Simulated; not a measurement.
System: C, space group P6_3/mmc (No. 194).

The given structure:
```
C
1.0
     2.45590    0.00000    0.00000
    -1.22790    2.12680    0.00000
     0.00000    0.00000   29.67020
C
12
Cartesian
  1.2280 0.7089 29.5782
  1.2280 0.7089 14.7431
  1.2280 0.7089 21.7928
  1.2280 0.7089 6.9577
  0.0000 0.0000 18.2679
  0.0000 1.4179 6.9577
  0.0000 0.0000 3.4328
  1.2280 0.7089 18.2679
  0.0000 1.4179 21.7928
  0.0000 1.4179 3.4328
  0.0000 1.4179 14.7431
  0.0000 1.4179 29.5782
```

Computed with an electronic-structure code: elements put in turn on all sites of one element of the given relaxed cell, each crystal relaxed again keeping its symmetry; energy over elements is per atom, over the elements' standard states; plane waves with PAW datasets, Γ-centred k mesh; energies extrapolated to zero smearing. Level: r2SCAN, no spin polarisation.

wave cutoff 500 eV.

Describe the result: the formation energies of the crystals made by putting other elements on the sites of C. The cases: Ge; Sn; Si.

The lowest is Sn, at 0.4543 eV/atom; the next, Ge, is 0.0810 eV/atom higher.

```tsv
element in place of C	formation energy (eV/atom)	volume per atom (Å³)
Ge	0.5353	37.97
Sn	0.4543	54.76
Si	0.6415	32.58
```

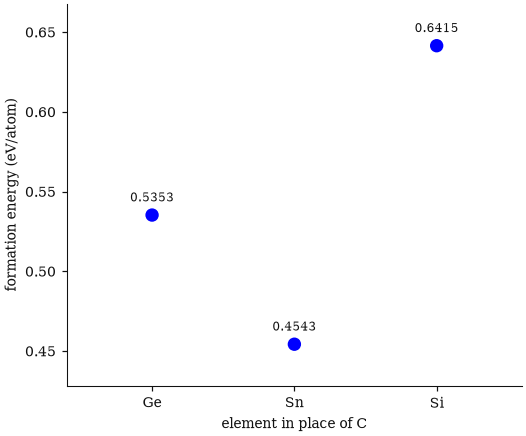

Cost: 4 timed runs behind this (r2SCAN cell relaxation; inputs of 12 atoms) took 4 to 12 min of wall time each, on 2 threads of Arm Neoverse V1 or Intel Xeon Platinum 8488C (Sapphire Rapids). Launch command: `dft run input.yaml --threads 2 --pin off --max-ram 5120MiB --backend cpu --events-out ev --progress --plain --runs-dir out`. The hosts were shared, and the program was a development build.
